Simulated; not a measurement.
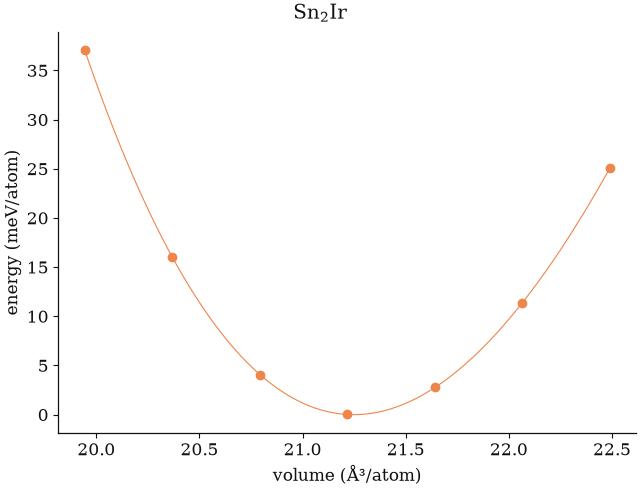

The plot gives the computed energy against volume for Sn₂Ir, space group Fm-3m (No. 225).

Cell as given: a = 4.482 Å, b = 4.482 Å, c = 4.482 Å, α = 60.00°, β = 60.00°, γ = 60.00°; 3 atoms.

Calculation: all-electron LAPW DFT, no spin polarisation; energies at scaled volumes of the given cell, shape and fractions fixed, counted from the fit's minimum, third-order Birch-Murnaghan fit. Level: PBEsol.

k mesh 7×7×7; occupations Fermi–Dirac; smearing width 0.05 eV; potentials all electron LAPW, scalar relativistic; program settings basis error eV/atom 0.001.

Give the values behind the plot as a table.

```
volume (Å³/atom)  energy (meV/atom)
           19.94              37.05
           20.37              16.04
           20.79               4.08
           21.22               0.02
           21.64               2.76
           22.07              11.38
           22.49              25.08
```

Time and hardware: the PBEsol equation of state behind this (3 atoms in its input) needed 77 s on 2 threads of Arm Neoverse V1. The host was shared, so the time is rough. The program was a development build.
